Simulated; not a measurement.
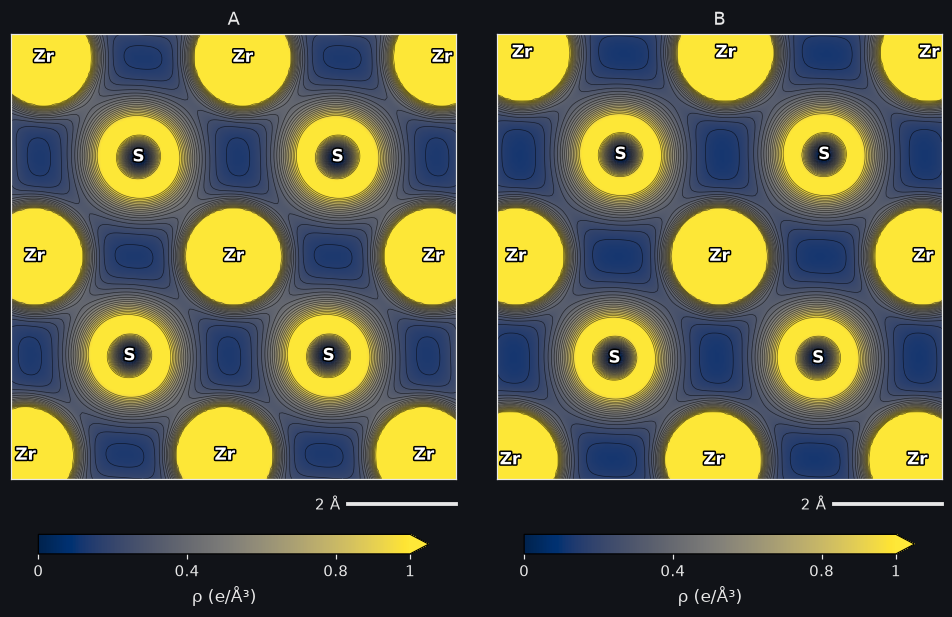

ZrS. The valence pseudo-density of two cells that differ in size and shape, on the (101) plane of each (indices in the axes of the calculation cell), at one length scale and on one colour scale; one has 17.3 and the other 18.6 Å³ an atom.

Space group I4/mmm.

Level of theory: DFT PBEsol, scalar-relativistic, plane waves, PAW.

In a PAW calculation such maps are meaningful between the atoms, not at the nuclei.

The larger cell:

```
Zr S
1.0
     0.00000    2.62500    2.70375
     2.62500    0.00000    2.70375
     2.62500    2.62500    0.00000
Zr S
1 1
Cartesian
  0.0000 0.0000 0.0000
  2.6250 2.6250 2.7037
```

The smaller cell: a = 3.685 Å, b = 3.685 Å, c = 3.601 Å, α = 60.76°, β = 60.76°, γ = 58.49°.

**Which is the denser cell? Describe the effect of the change.**

Panel A is the smaller cell, by 7 % in volume. From the larger cell to the smaller, the shortest Zr–S contact goes from 2.62 to 2.55 Å, and the density at its midpoint from 0.34 to 0.39 e/Å³; the pressure goes from −9 to 0.4 GPa.

Time and hardware: of two timed runs behind this (PBEsol single point; inputs of 2 atoms), the shorter took 31 s of wall time and the longer 34 s, on one thread of Intel Xeon at 2.5 GHz (Skylake/Cascade Lake). The hosts were shared with other jobs. The program was a development build.
